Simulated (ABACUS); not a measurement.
**Geometry relaxation, with input and output: CdTe (part 3 of 3)**

The same run, continued: CdTe (F-43m, 2 atoms in the cell); Kohn-Sham DFT of a periodic cell, PBE, SG15 ONCV 1.2 PBE, no spin polarisation (ABACUS 3.10.1); cutoff 1401.39 eV, 6×6×6 k-mesh, fermi-dirac of 0.05 eV. The structure derives from an entry of the Crystallography Open Database. The settings are looser than a standard set-up, so the numbers are not reference values.

Geometry of the input (Å; fractional positions):
```
0.0000  3.2050  3.2050
3.2050  0.0000  3.2050
3.2050  3.2050  0.0000
Te 0.7500  0.7500  0.7500
Cd 0.0000  0.0000  0.0000
```

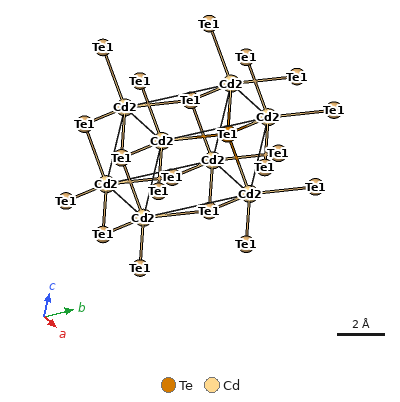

Fig. 1: The geometry at step 2 of the log (ball-and-stick view of the cell of the calculation, seen slightly off an axis; neighbours outside the cell are drawn fainter; atoms are numbered from 1 in the order of the input).

**What the program printed, continued**
```
----------------------------------------------------------
 E_KohnSham     -485.5458104122      -6606.1896616337
 E_KS(sigma->0) -485.5457440083      -6606.1887581622
 E_Harris       -485.5458085063      -6606.1896357029
 E_band         -60.6797483949       -825.5903313774
 E_one_elec     -343.3569073058      -4671.6103870162
 E_Hartree      171.5113455622       2333.5315712925
 E_xc           -46.3173914539       -630.1804402693
 E_Ewald        -267.3827244069      -3637.9285986976
 E_entropy(-TS) -0.0001328078        -0.0018069430
 E_descf        0.0000000000         0.0000000000
 E_exx          0.0000000000         0.0000000000
 E_Fermi        0.4937985666         6.7184741699
----------------------------------------------------------

 charge density convergence is achieved
 final etot is -6606.18966163365 eV
 EFERMI = 6.71847416991 eV

 STATE ENERGY(eV) AND OCCUPATIONS    NSPIN == 1
[... levels at 16 further k points ...]

 correction force for each atom along direction 1 is -0.083988
 correction force for each atom along direction 2 is -0.048350
 correction force for each atom along direction 3 is -0.040332
------------------------------------------------------------------------------------------
 TOTAL-FORCE (eV/Angstrom)
------------------------------------------------------------------------------------------
                       Te1         0.0000000000         0.0000000000         0.0000000000
                       Cd1         0.0000000000         0.0000000000         0.0000000000
------------------------------------------------------------------------------------------

----------------------------------------------------------------
 TOTAL-STRESS (KBAR)
----------------------------------------------------------------
         1.2450387416        -0.0000000000        -0.0000000000
        -0.0000000000         1.2450387416         0.0000000000
        -0.0000000000         0.0000000000         1.2450387416
----------------------------------------------------------------
 TOTAL-PRESSURE: 1.245039 KBAR

 Largest gradient in force is 0.000000 eV/A.
 Threshold is 0.005000 eV/A.

 Largest gradient in stress is 1.245039 kbar.
 Threshold is 0.200000 kbar.

 Relaxation is not converged yet!
DIRECT COORDINATES
    atom                   x                   y                   z     mag                  vx                  vy                  vz
taud_Te1            0.7500000000        0.7500000000        0.7500000000  0.0000        0.0000000000        0.0000000000        0.0000000000
taud_Cd1            0.0000000000        0.0000000000        0.0000000000  0.0000        0.0000000000        0.0000000000        0.0000000000

                          Volume (Bohr^3) = 574.349177
                             Volume (A^3) = 85.109665

 Lattice vectors: (Cartesian coordinate: in unit of a_0)
            +0.000000           +3.491268           +3.491268
            +3.491268           +0.000000           +3.491268
            +3.491268           +3.491268           +0.000000
 Reciprocal vectors: (Cartesian coordinate: in unit of 2 pi/a_0)
            -0.143214           +0.143214           +0.143214
            +0.143214           -0.143214           +0.143214
            +0.143214           +0.143214           -0.143214

 -------------------------------------------
 STEP OF RELAXATION : 4
 -------------------------------------------

[... set-up of the moved cell ...]

 LCAO ALGORITHM --------------- ION=   4  ELEC=   1--------------------------------

 Density error is 0.001759340256
----------------------------------------------------------
     Energy           Rydberg                 eV
----------------------------------------------------------
 E_KohnSham     -485.5457850823      -6606.1893170021
 E_Harris       -485.6015491530      -6606.9480261081
 E_Fermi        0.4894513558         6.6593273321
----------------------------------------------------------

[... 5 further cycles ...]
 LCAO ALGORITHM --------------- ION=   4  ELEC=   7--------------------------------

 Density error is 0.000000034883
----------------------------------------------------------
     Energy           Rydberg                 eV
----------------------------------------------------------
 E_KohnSham     -485.5458218493      -6606.1898172429
 E_KS(sigma->0) -485.5457550163      -6606.1889079338
 E_Harris       -485.5458248271      -6606.1898577590
 E_band         -60.8486914856       -827.8889200478
 E_one_elec     -344.2863867656      -4684.2566038446
 E_Hartree      171.8884263431       2338.6620185188
 E_xc           -46.3127574489       -630.1173913964
 E_Ewald        -266.8349703119      -3630.4760219025
 E_entropy(-TS) -0.0001336659        -0.0018186182
 E_descf        0.0000000000         0.0000000000
 E_exx          0.0000000000         0.0000000000
 E_Fermi        0.4885310560         6.6468060116
----------------------------------------------------------

 charge density convergence is achieved
 final etot is -6606.18981724287 eV
 EFERMI = 6.64680601165 eV

 STATE ENERGY(eV) AND OCCUPATIONS    NSPIN == 1
 1/16 kpoint (Cartesian) = 0.00000 0.00000 0.00000 (1949 pws)
       1     -97.284998       0.009259
       2     -58.252963       0.009259
       3     -58.252963       0.009259
       4     -58.252963       0.009259
       5     -27.818297       0.009259
       6     -27.818297       0.009259
       7     -27.818297       0.009259
       8     -27.806659       0.009259
       9     -27.806659       0.009259
      10      -3.554760       0.009259
      11      -2.959431       0.009259
      12      -2.959431       0.009259
      13      -2.959431       0.009259
      14      -2.860730       0.009259
      15      -2.860730       0.009259
      16       5.862807       0.009259
      17       6.564348       0.007766
      18       6.564348       0.007766
      19       6.564348       0.007766

 2/16 kpoint (Cartesian) = 0.02387 0.02387 0.02387 (1965 pws)
       1     -97.284999       0.074074
       2     -58.252967       0.074074
       3     -58.252964       0.074074
       4     -58.252964       0.074074
       5     -27.818367       0.074074
       6     -27.818281       0.074074
       7     -27.818281       0.074074
       8     -27.806644       0.074074
       9     -27.806644       0.074074
      10      -3.548276       0.074074
      11      -2.952148       0.074074
      12      -2.952148       0.074074
      13      -2.860898       0.074074
      14      -2.860898       0.074074
      15      -2.812160       0.074074
      16       4.548296       0.074074
      17       6.464389       0.072195
      18       6.464389       0.072195
      19       7.602789       0.000000

 3/16 kpoint (Cartesian) = 0.04774 0.04774 0.04774 (1980 pws)
       1     -97.284999       0.074074
       2     -58.252975       0.074074
       3     -58.252965       0.074074
       4     -58.252965       0.074074
       5     -27.818519       0.074074
       6     -27.818249       0.074074
       7     -27.818249       0.074074
       8     -27.806612       0.074074
       9     -27.806612       0.074074
      10      -3.557855       0.074074
      11      -2.939721       0.074074
      12      -2.939721       0.074074
      13      -2.859066       0.074074
      14      -2.859066       0.074074
      15      -2.442542       0.074074
      16       3.206902       0.074074
      17       6.270452       0.074034
      18       6.270452       0.074034
      19       8.215328       0.000000

 4/16 kpoint (Cartesian) = 0.07161 0.07161 0.07161 (1978 pws)
       1     -97.285000       0.037037
       2     -58.252979       0.037037
       3     -58.252966       0.037037
       4     -58.252966       0.037037
       5     -27.818599       0.037037
       6     -27.818232       0.037037
       7     -27.818232       0.037037
       8     -27.806596       0.037037
       9     -27.806596       0.037037
      10      -3.568122       0.037037
      11      -2.934885       0.037037
      12      -2.934885       0.037037
      13      -2.856756       0.037037
      14      -2.856756       0.037037
      15      -2.213089       0.037037
      16       2.642164       0.037037
      17       6.176357       0.037034
      18       6.176357       0.037034
      19       8.318062       0.000000

 5/16 kpoint (Cartesian) = 0.00000 0.00000 0.04774 (1967 pws)
       1     -97.284999       0.055556
       2     -58.252968       0.055556
       3     -58.252965       0.055556
       4     -58.252965       0.055556
       5     -27.818421       0.055556
       6     -27.818261       0.055556
       7     -27.818261       0.055556
       8     -27.806662       0.055556
       9     -27.806615       0.055556
      10      -3.546505       0.055556
      11      -2.944895       0.055556
      12      -2.944895       0.055556
      13      -2.869014       0.055556
      14      -2.857730       0.055556
      15      -2.766308       0.055556
      16       4.381345       0.055556
      17       6.294175       0.055508
      18       6.294175       0.055508
      19       7.958823       0.000000

 6/16 kpoint (Cartesian) = 0.02387 0.02387 0.07161 (1972 pws)
       1     -97.284999       0.222222
       2     -58.252973       0.222222
       3     -58.252966       0.222222
       4     -58.252966       0.222222
       5     -27.818542       0.222222
       6     -27.818246       0.222222
       7     -27.818226       0.222222
       8     -27.806647       0.222222
       9     -27.806578       0.222222
      10      -3.552962       0.222222
      11      -2.934190       0.222222
      12      -2.931080       0.222222
      13      -2.869952       0.222222
      14      -2.855298       0.222222
      15      -2.464280       0.222222
      16       3.381835       0.222222
      17       5.977822       0.222222
      18       6.069568       0.222220
      19       8.614304       0.000000

[... levels at 10 further k points ...]

 correction force for each atom along direction 1 is -0.083686
 correction force for each atom along direction 2 is -0.048210
 correction force for each atom along direction 3 is -0.040227
------------------------------------------------------------------------------------------
 TOTAL-FORCE (eV/Angstrom)
------------------------------------------------------------------------------------------
                       Te1         0.0000000000         0.0000000000         0.0000000000
                       Cd1         0.0000000000         0.0000000000         0.0000000000
------------------------------------------------------------------------------------------

----------------------------------------------------------------
 TOTAL-STRESS (KBAR)
----------------------------------------------------------------
        -0.1307729921         0.0000000000         0.0000000000
         0.0000000000        -0.1307729921         0.0000000000
        -0.0000000000         0.0000000000        -0.1307729921
----------------------------------------------------------------
 TOTAL-PRESSURE: -0.130773 KBAR

 Largest gradient in force is 0.000000 eV/A.
 Threshold is 0.005000 eV/A.

 Largest gradient in stress is 0.130773 kbar.
 Threshold is 0.200000 kbar.

 Relaxation is converged!

 --------------------------------------------
 !FINAL_ETOT_IS -6606.1898172428736871 eV
 --------------------------------------------
```

**File mulliken.txt**
```
 3
CALCULATE THE MULLIkEN ANALYSIS FOR EACH ATOM
 Total charge:	36
Decomposed Mulliken populations
0                             Zeta of Te              Spin 1
s                                      0              1.9671
SUM OVER M+Zeta                                       1.9671

pz                                     0              1.2992
px                                     0              1.7546
py                                     0              1.7405
SUM OVER M                                            4.7944
SUM OVER M+Zeta                                       4.7944

dz^2                                   0              2.0000
dxz                                    0              2.0000
dyz                                    0              2.0000
dx^2-y^2                               0              2.0000
dxy                                    0              1.9999
SUM OVER M                                            9.9999
SUM OVER M+Zeta                                       9.9999

SUM OVER M+Zeta+L                                    16.7614

Total Charge on atom:                 Te             16.7614


1                             Zeta of Cd              Spin 1
s                                      0              1.9999
s                                      1              1.2415
SUM OVER M+Zeta                                       3.2414

pz                                     0              2.0000
px                                     0              2.0000
py                                     0              2.0000
SUM OVER M                                            6.0000
SUM OVER M+Zeta                                       6.0000

dz^2                                   0              1.9991
dxz                                    0              1.9996
dyz                                    0              1.9998
dx^2-y^2                               0              1.9999
dxy                                    0              1.9988
SUM OVER M                                            9.9972
SUM OVER M+Zeta                                       9.9972

SUM OVER M+Zeta+L                                    19.2386

Total Charge on atom:                 Cd             19.2386
```

**Trajectory as extended XYZ (Å, eV, eV/Å), 4 frames, from step=0 to step=3**
```
2
Lattice="0.0000 3.2050 3.2050 3.2050 0.0000 3.2050 3.2050 3.2050 0.0000" Properties=species:S:1:pos:R:3:forces:R:3 step=0 energy=-6605.68695 pressure_GPa=10.80
Te    4.8075    4.8075    4.8075    0.0000   0.0000   0.0000
Cd    0.0000    0.0000    0.0000    0.0000   0.0000   0.0000
2
Lattice="0.0000 3.5605 3.5605 3.5605 0.0000 3.5605 3.5605 3.5605 0.0000" Properties=species:S:1:pos:R:3:forces:R:3 step=1 energy=-6606.17015 pressure_GPa=-1.13
Te    5.3408    5.3408    5.3408    0.0000   0.0000   0.0000
Cd    0.0000    0.0000    0.0000    0.0000   0.0000   0.0000
2
Lattice="0.0000 3.4841 3.4841 3.4841 0.0000 3.4841 3.4841 3.4841 0.0000" Properties=species:S:1:pos:R:3:forces:R:3 step=2 energy=-6606.18966 pressure_GPa=0.12
Te    5.2262    5.2262    5.2262    0.0000   0.0000   0.0000
Cd    0.0000    0.0000    0.0000    0.0000   0.0000   0.0000
2
Lattice="0.0000 3.4913 3.4913 3.4913 0.0000 3.4913 3.4913 3.4913 0.0000" Properties=species:S:1:pos:R:3:forces:R:3 step=3 energy=-6606.18982 pressure_GPa=-0.01
Te    5.2369    5.2369    5.2369    0.0000   0.0000   0.0000
Cd    0.0000    0.0000    0.0000    0.0000   0.0000   0.0000
```

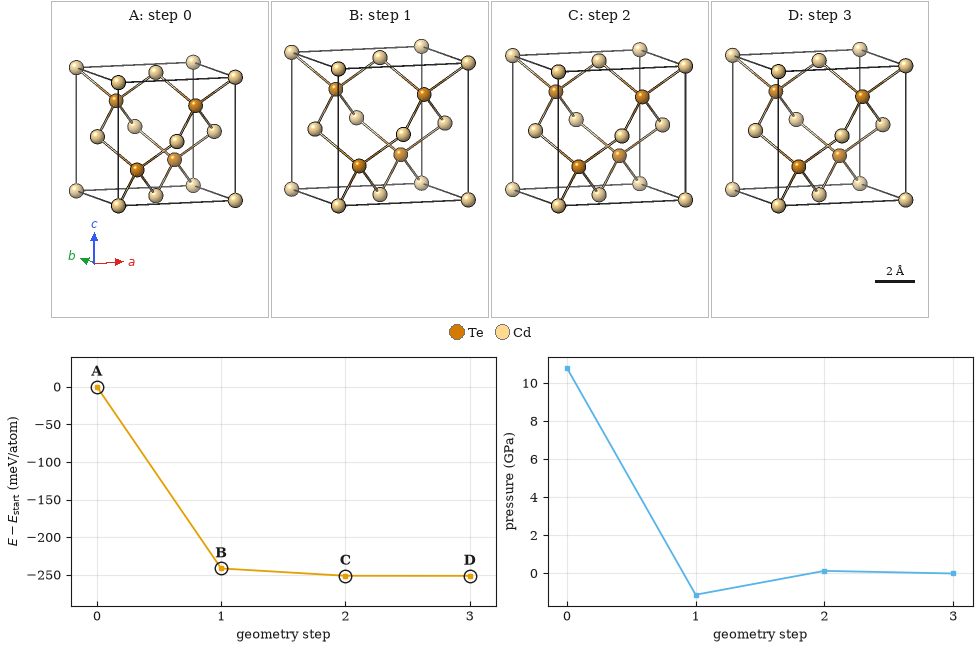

Fig. 2: Frames of the relaxation (ball-and-stick view of the cell 4 times as large as that of the calculation, set on its symmetry axes, seen slightly off an axis) above the curves, on which the letters mark them (steps are counted from 0).

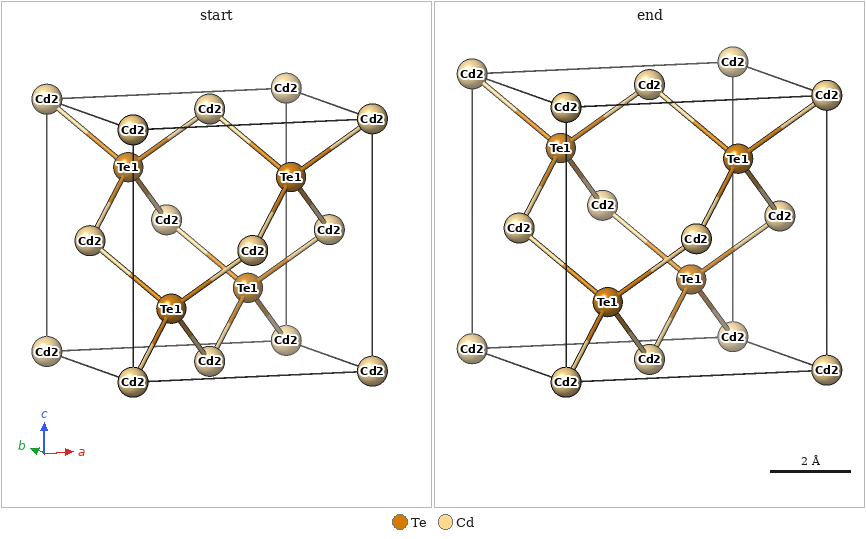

Fig. 3: Before (left) and after (right) the relaxation, at one scale (ball-and-stick view of the cell 4 times as large as that of the calculation, set on its symmetry axes, seen slightly off an axis). The atoms keep their places relative to the cell (all moves are under 0.005 Å). The volume changes by +29.3 %, with a = b = c 6.410 → 6.983 Å (+8.9 %). Among the contacts that change: Te1–Cd2 2.776 → 3.024 Å. The space group stays F-43m (No. 216). Over 3 geometry steps the energy falls by 251 meV per atom. All forces vanish by symmetry, so only the cell relaxes. Pressure: 10.80 GPa at the start and −0.01 GPa at the end. (Atoms are counted from 1 in the order of the input.)

The command was `OMP_NUM_THREADS=1 mpirun -np 4 abacus > log`.
